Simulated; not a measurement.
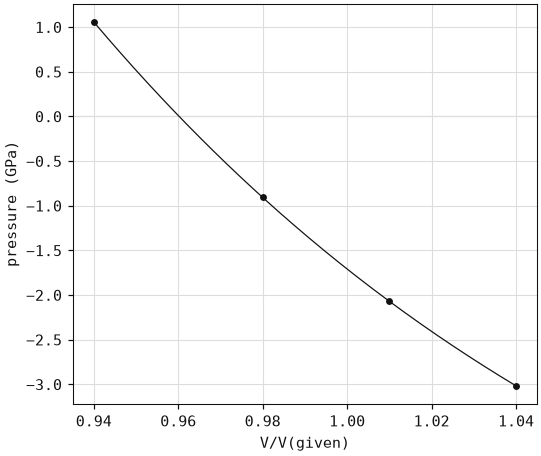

The figure shows the pressure against V/V(given).

How it was computed, with an electronic-structure code: periodic Kohn-Sham DFT of a crystal at fixed atoms, scaled to the stated factor times the given cell; pressure positive in compression, energy less spherical unpolarised free atoms. Level: PBEsol.

> For which of these solids was it computed?
A. TiPd, Pm-3m (No. 221), 16.1 Å³/atom
B. CdS, F-43m (No. 216), 25.5 Å³/atom
C. AgI, Fm-3m (No. 225), 27.9 Å³/atom
D. Hf, Im-3m (No. 229), 23.5 Å³/atom

C, AgI: pressure from −3.018 GPa to 1.057 GPa. The others give: TiPd, pressure from −13.8 GPa to 3.1 GPa; Hf, pressure from −12.935 GPa to −3.919 GPa; CdS, pressure from −4.486 GPa to 2.000 GPa.

For AgI, limits of the calculation: PAW files made with PBE; no spin-orbit coupling on heavy atoms; small gap, it may come from the mesh.

For CdS, limits of the calculation: PAW files made with PBE.

For Hf, limits of the calculation: PAW files made with PBE; no spin-orbit coupling on heavy atoms; the volumes run don't bracket the minimum of the energy, so any equilibrium value is extrapolated.

Time and hardware: 30 timed runs behind this needed 1.7 to 13 s of wall time each (median 3.4 s), on one thread of various Intel Xeon processors. Launch command: `dft run input.yaml --threads 1 --pin off --max-ram 3072MiB --backend cpu --events-out ev --progress --plain --runs-dir out`. The hosts were shared with other jobs. The program was a development build.
